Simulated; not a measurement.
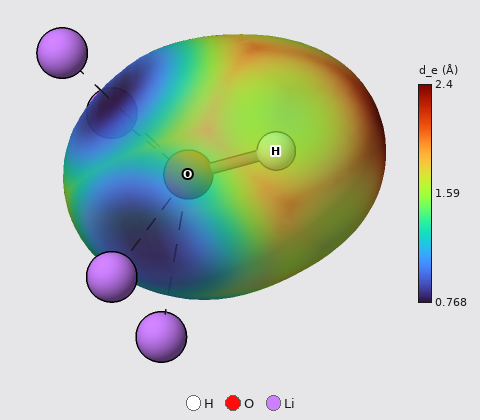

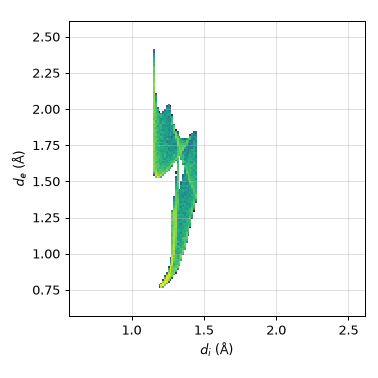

Hirshfeld surface computed for one HO unit (covalently bonded non-metal atoms) in LiHO in space group P4/nmm, coloured by d_e. Dashed lines lead to the closest neighbours outside. The second picture is its fingerprint plot, coloured by area on a logarithmic scale (dark little, yellow much).

The surface is where the fragment's share of the procrystal density (the sum of the densities of spherically averaged neutral Hartree-Fock atoms) equals one half. d_i and d_e are the distances from the surface to the nearest nucleus inside and outside. X–H bonds are as in the structure, not normalised.

The cell is taken from the geometry relaxed with DFT PBE, scalar-relativistic, plane waves, PAW.

```
Li H O
1.0
     3.56870    0.00000    0.00000
     0.00000    3.56870    0.00000
     0.00000    0.00000    4.59425
Li H O
2 2 2
Direct
  0.00000 0.00000 0.50000
  0.50000 0.50000 0.50000
  0.00000 0.50000 0.10575
  0.50000 0.00000 0.89425
  0.00000 0.50000 0.31644
  0.50000 0.00000 0.68356
```

### What is the shortest distance from the fragment to an atom outside it?

O–Li, 1.97 Å.

### How is the surface shared among contacts (nearest atom inside ··· nearest atom outside)?

O···Li 53 %, H···H 36 %, H···Li 11 %. The surface faces 8 neighbours with more than 2 % of its area each: 4 Li + 4 H.

### Give the size and shape of the surface.

It encloses about 13.6 Å³, has an area of about 28 Å² and a globularity of 0.99 (1 for a sphere).

### Where does the fingerprint reach closest to the origin?

The smallest d_i + d_e is about 2.0 Å, which belongs to the shortest contact, O···Li at 1.97 Å; d_e runs from 0.77 to 2.40 Å.

Run time: the PBE cell relaxation behind this (6 atoms in its input) took 2.4 min of wall time on one thread of Arm Neoverse V1, with a peak memory of 0.39 GiB. The command was `dft run input.yaml --threads 1 --pin off --max-ram 2048MiB --backend cpu --events-out ev --progress --plain --runs-dir out`. The host was shared, and the program was a development build.
